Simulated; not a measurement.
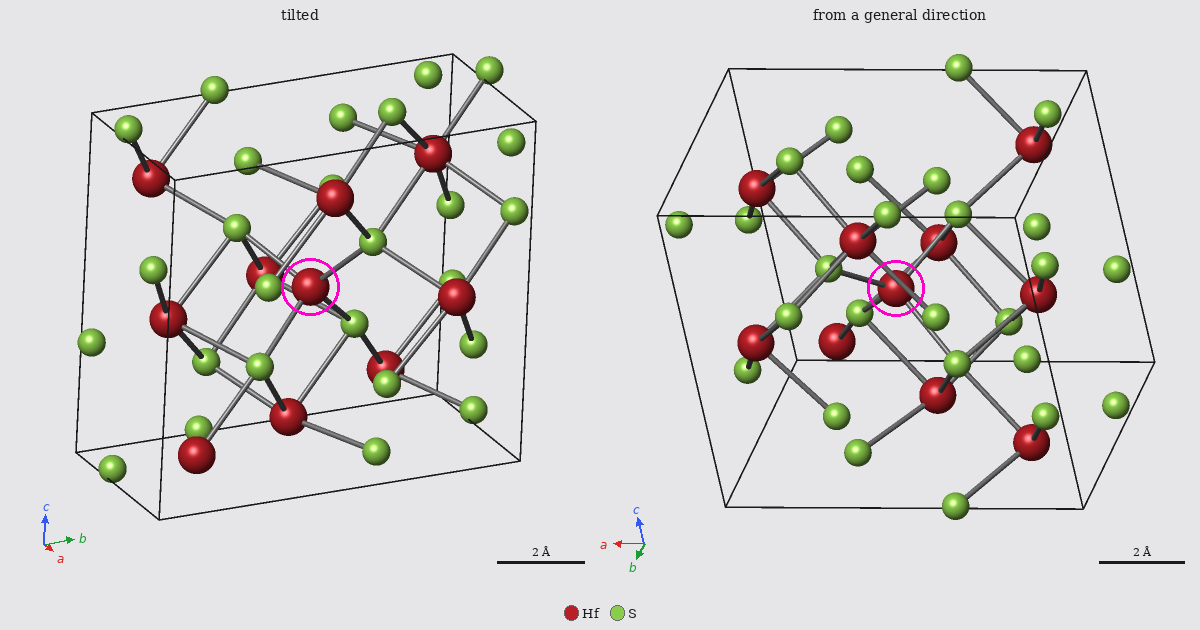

This ball-and-stick model is shown slightly off an axis and from a general direction. One supercell is outlined, and atoms on its boundary appear in each equivalent place. The host is HfS2, in a cell of 27 sites, and the cell carries a charge of +3. A ring marks the defect's site.

Q: What defect is present?

A: An interstitial hafnium atom. It is bonded to four S in a distorted tetrahedral arrangement at about 2.3 Å. Some metal-metal contacts may not be counted.

The calculation used DFT PBE+D3(BJ), scalar-relativistic, plane waves, PAW, with an energy cutoff of 420 eV, a 2×2×2 k-point grid, Gaussian smearing of 0.01 eV, collinear spins.

Q: Does the defect leave unpaired spin?

A: Yes, a net moment of 1.0 μB per cell in this solution.

The atoms were relaxed in the host's cell with DFT PBE+D3(BJ), scalar-relativistic, plane waves, PAW.

Time and hardware: the PBE+D3(BJ) relaxation behind this (28 atoms in its input) needed 6.3 min (wall time) on 4 threads of Arm Neoverse V1, with a peak memory of 2.8 GiB. The machine was shared with other jobs. The program was a development build.
